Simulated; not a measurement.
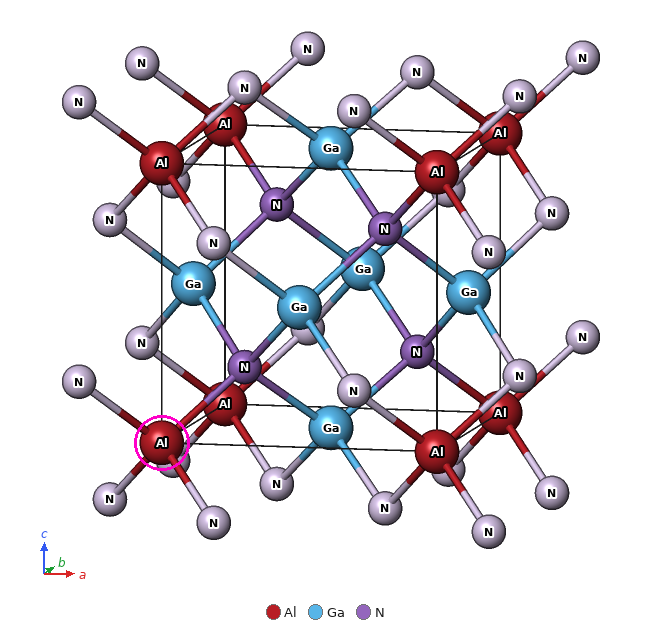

Ball-and-stick representation of a periodic structure, projected slightly off an axis. The conventional unit cell is drawn as a box. Periodic images bonded to atoms of the box are shown as well, in fainter colours.

Work out the formula from the picture.

AlGa3N4. The cell holds 1 Al, 3 Ga, 4 N, counting shared atoms by their share.

Give the element and the coordination of the marked atom.

It is the only aluminium atom in the cell, bonded to four N in a tetrahedral arrangement.

Space group?

P-43m (No. 215), with Al on 1a, Ga on 3c and N on 4e.

How many neighbours does Ga have, and of what kind?

Four N in a tetrahedral arrangement.

Give the coordination environment of N.

Three Ga and one Al in a tetrahedral arrangement.

It goes back to a structure listed in the Materials Project. Atoms and cell were optimised with DFT r2SCAN, scalar-relativistic, plane waves, PAW.

Timing: the r2SCAN cell relaxation behind this (8 atoms in its input) took 2.1 min of wall time on 2 threads of Intel Xeon 6975P-C (Granite Rapids), with a peak memory of 0.8 GiB. The host was shared, so the time is rough. The program was a development build.
